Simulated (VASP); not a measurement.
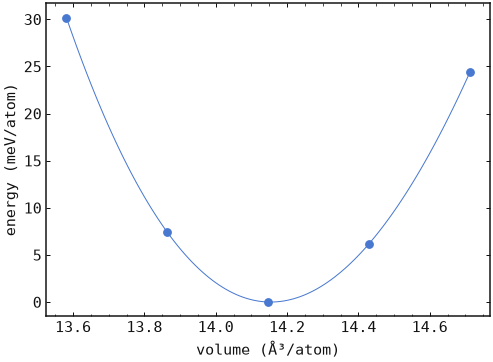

The picture above shows the energy against volume.

How it was computed, with VASP 6.6.1: plane-wave DFT, no spin polarisation; energies at scaled volumes of the given cell, shape and fractions fixed, counted from the fit's minimum, third-order Birch-Murnaghan fit. Level: PBEsol.

Question: For which of these solids was it computed?
A. Ge, I4_1/amd (No. 141)
B. Ir, P6_3/mmc (No. 194)
C. TiNCl, Pmmn (No. 59)

Answer: B, Ir: energy from 0.00 meV/atom to 30.18 meV/atom, V0 14.15 Å³/atom, B0 384 GPa. The others give: TiNCl, energy from 0.01 meV/atom to 11.79 meV/atom, V0 17.26 Å³/atom, B0 123 GPa; Ge, energy from 0.21 meV/atom to 18.20 meV/atom, V0 18.4 Å³/atom, B0 78.5 GPa.

For Ge, limits of the calculation: the atomic fractions, and in a volume scan the shape, are frozen while scaling, which makes layered, chain and framework solids too stiff.

For Ir, limits of the calculation: the atomic fractions, and in a volume scan the shape, are frozen while scaling, which makes layered, chain and framework solids too stiff.

For TiNCl, limits of the calculation: the atomic fractions, and in a volume scan the shape, are frozen while scaling, which makes layered, chain and framework solids too stiff.

Wall times: PBEsol equation of state (19 runs, 2 to 6 atoms), 13 s to 4.9 min each on 1 to 2 MPI ranks; PBEsol single point (2 atoms), 44 s on one MPI rank. They ran on various AMD EPYC and Intel Xeon processors. Launch command of the longest: `mpirun -np 1 vasp_std > vasp.out`. This isn't a like-for-like benchmark. The hosts were shared, so the times are rough.
